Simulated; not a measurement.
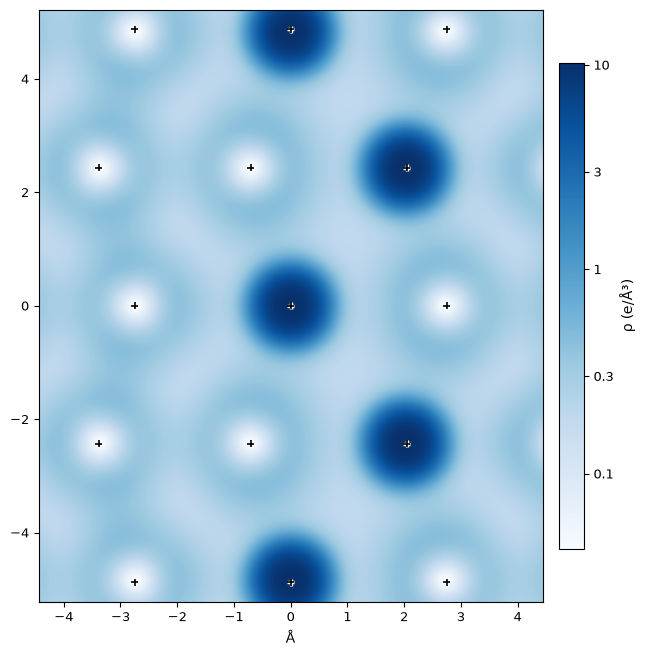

The valence electron density on a plane through atoms (crosses mark nuclei in the plane).

All numbers below come from DFT PBEsol, scalar-relativistic, plane waves, PAW.

Candidates:
A. In3P3CO (slab), a = 4.16 Å, b = 4.16 Å, c = 27.50 Å, α = 90.00°, β = 90.00°, γ = 90.00°. Relaxed with some atoms held in place (force components of up to 0.8 eV/Å remain on those).
B. InP, a = 5.46 Å, b = 5.46 Å, c = 5.46 Å, α = 90.00°, β = 90.00°, γ = 90.00°. Space group Fm-3m.
C. TiSi2, a = 4.76 Å, b = 8.18 Å, c = 8.50 Å, α = 90.00°, β = 90.00°, γ = 90.00°. Space group Fddd; changed on purpose from its base cell (all atoms moved at random, sigma 0.02 A a component; relaxed back); computed without spin polarisation.

Which candidate gave the map?

Answer. Candidate C: TiSi2 on the (101) plane of the conventional cell, which holds Ti and Si. Si–Si (2.52 Å): ρ is about 0.4 e/Å³ halfway. Ti–Si (2.54 Å): the density is about 0.34 e/Å³ at the midpoint.

Wall-clock times: PBEsol cell relaxation (2 runs, 2 to 6 atoms), 15 s to 2.8 min each; PBEsol relaxation (8 atoms), 2.1 min. They ran on 2 threads of various Arm Neoverse and Intel Xeon processors. The times give a sense of scale, and aren't a controlled comparison. The hosts were shared, and the program was a development build.
